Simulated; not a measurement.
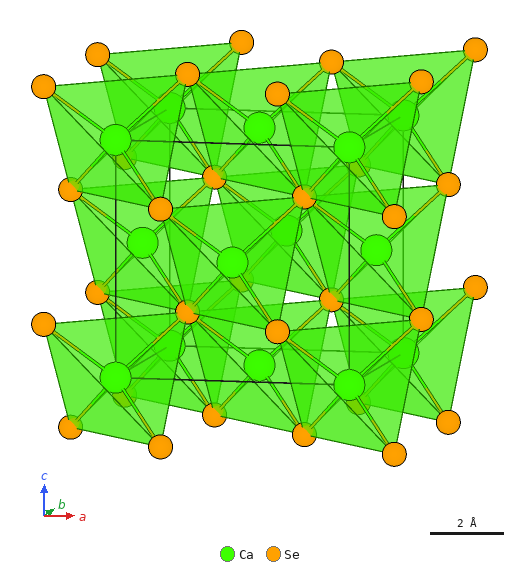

The starting point is a symmetric starting cell of CaSe. The picture is a polyhedral view of the conventional cell (4 times the calculation's cell), seen slightly off an axis. Lengths and directions refer to the drawn axes.

Theory: DFT PBE, scalar-relativistic, plane waves, PAW. (plane-wave cutoff 420 eV; k-point mesh 6 × 6 × 6; occupations gaussian; smearing width 0.02 eV; no spin polarisation)

The variant: All lengths are scaled by −4.0 % (volume −11.4 %), the atoms keeping their fractional coordinates. No relaxation follows. The starting cell wasn't computed here and needn't be at equilibrium, so the pressure needn't be due to the change alone.

Q: What does the calculation give for the changed structure?

A: Near-neighbour distances before and after: Ca–Se 2.858 → 2.745 Å. The space group stays F-43m (No. 216). The pressure is 4.8 GPa (not all of it need come from the change, since the unchanged cell can be under pressure at this level too). All forces vanish by symmetry.

Drawn alike, the variant:

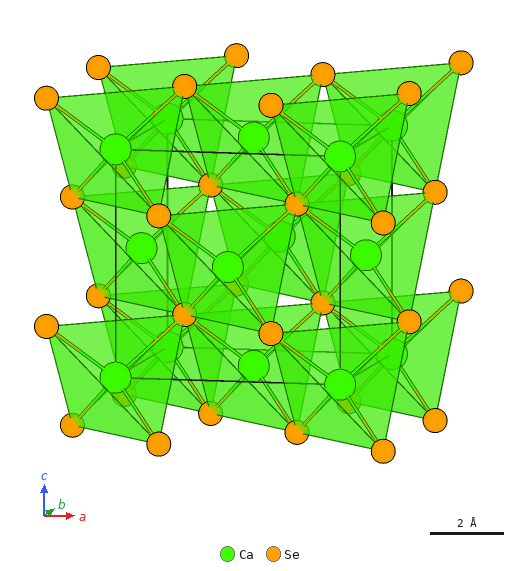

Cost: the PBE single point behind this (2 atoms in its input) needed 1.6 s (wall time) on one thread (processor not recorded). The program was a development build.
